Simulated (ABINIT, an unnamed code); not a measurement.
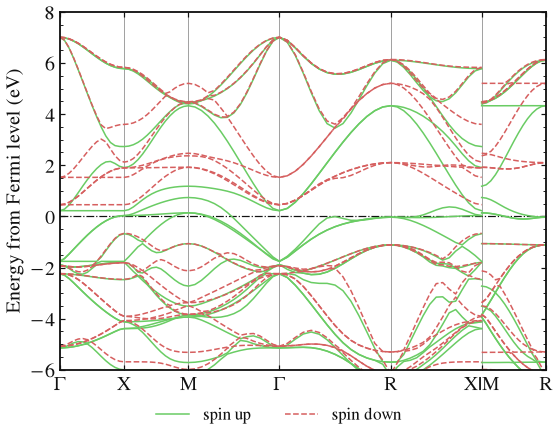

Band structure. Energies are counted from the Fermi level.

**Which of these calculations gave it?**
A. cubic perovskite-type CrPbO₃, space group Pm-3m, 5 atoms in the cell (cubic a = 3.917 Å); PBEsol
B. rocksalt YbAs, space group Fm-3m (No. 225), 2 atoms in the primitive cell (cubic a = 5.698 Å); PBEsol
C. Si, space group P6/mmm (No. 191), 1 atom in the cell (a = 2.621 Å, c = 2.466 Å (hexagonal axes)); SCAN

A. A half-metal: spin-up bands cross the Fermi level, while the spin-down bands leave a gap of 1.12 eV along the path around it. The cell's moment is 2.0 μB, a whole number as a half-metal requires. At Γ the nearest levels lie 1.76 eV below and 0.22 eV above the Fermi level. A simple cubic lattice: the path Γ–X–M–Γ–R–X|M–R runs through the special points of its Brillouin zone.

Level of theory: PBEsol, unnamed-code PAW, collinear spin, ferromagnetic start, no spin-orbit coupling, 7×7×7 k mesh, 420 eV cutoff, Fermi-Dirac smearing of 0.05 eV; code unnamed.

The run ends ferromagnetic, with 2.00 μB a cell. A cell with one magnetic atom can't hold antiferromagnetic order, which such compounds often take. Semilocal functionals often make such compounds metallic where correlation or magnetic order opens a gap, which also shifts bond lengths. Spin-orbit coupling is left out, which matters for Pb. The PAW data sets were made with another functional. The cell is at −12 GPa in this functional. The cell is a database's computed one. Bands are joined in order of energy, so crossings between the computed points show as kinks or gaps.

Wall-clock times: PBEsol band structure in the unnamed code (2 runs, 2 to 5 atoms), 12 to 33 s each on 2 threads. They ran on Arm Neoverse V1 or Arm Neoverse V2. The times give a sense of scale. The hosts were shared, and the unnamed code was a development build.
